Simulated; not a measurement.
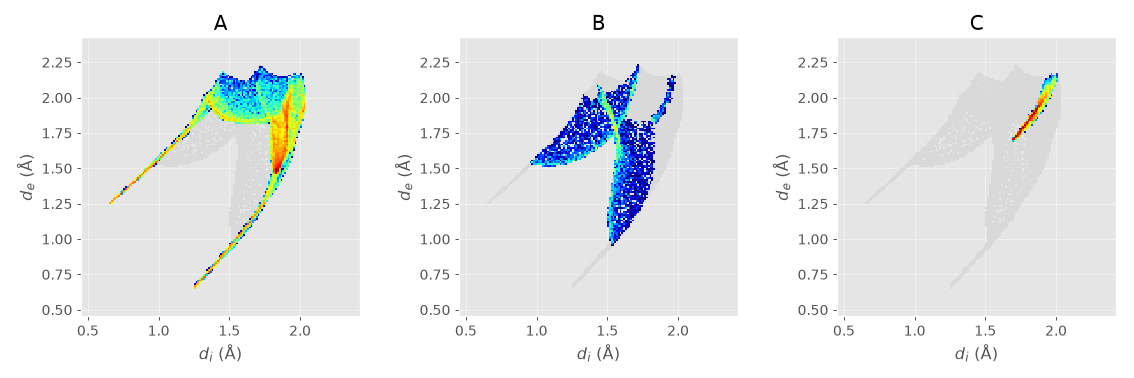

Fingerprint plots of the Hirshfeld surface computed for the HCl molecule in HCl (Cmc2_1, No. 36), each panel colouring one kind of contact over the whole plot in grey. The kinds are Cl···Cl, Cl···H, H···H, in shuffled order.

The surface is where the fragment's share of the procrystal density (the sum of the densities of spherically averaged neutral Hartree-Fock atoms) equals one half. d_i and d_e are the distances from the surface to the nearest nucleus inside and outside. Van der Waals radii (Alvarez): H 1.20 Å, Cl 1.82 Å. X–H bonds are as in the structure, not normalised.

Origin of the cell: the end point of a relaxation with DFT LDA, scalar-relativistic, plane waves, PAW.

```cif
data_structure
_symmetry_space_group_name_H-M 'Cmc2_1'
_symmetry_Int_Tables_number 36
_cell_length_a 5.6248
_cell_length_b 4.6596
_cell_length_c 4.7715
_cell_angle_alpha 90.000
_cell_angle_beta 90.000
_cell_angle_gamma 90.000
_cell_volume 125.06
loop_
_atom_site_label
_atom_site_type_symbol
_atom_site_symmetry_multiplicity
_atom_site_Wyckoff_symbol
_atom_site_fract_x
_atom_site_fract_y
_atom_site_fract_z
_atom_site_occupancy
H1 H 4 a 0.50000 0.46140 0.18886 1
Cl1 Cl 4 a 0.50000 0.25947 0.98114 1
```

> Which panel shows which contact, and what share of the surface does each take?

A: Cl···H, 74 % of the area, smallest d_i + d_e about 1.9 Å. B: H···H, 11 % of the area, smallest d_i + d_e about 2.5 Å. C: Cl···Cl, 16 % of the area, smallest d_i + d_e about 3.4 Å.

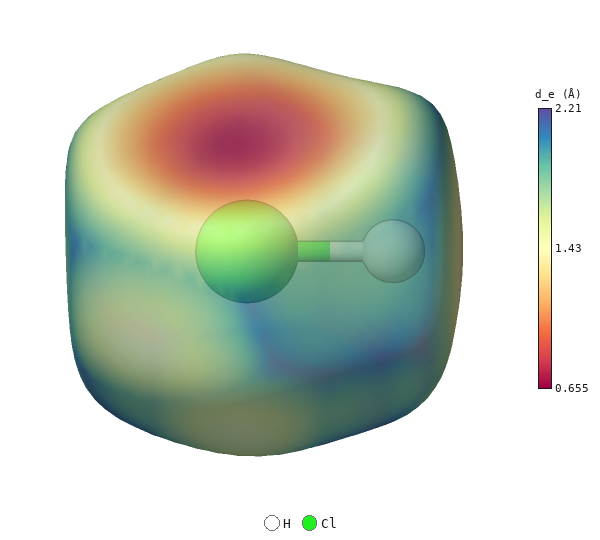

Hirshfeld surface computed for the HCl molecule in HCl in space group Cmc2_1, coloured by d_e.

Timing: the LDA cell relaxation behind this (4 atoms in its input) took 34 s of wall time on one thread of Arm Neoverse V1. The command was `dft run input.yaml --threads 1 --pin off --max-ram 2560MiB --backend cpu --events-out ev --progress --plain --runs-dir out`. The host was shared with other jobs. The program was a development build.
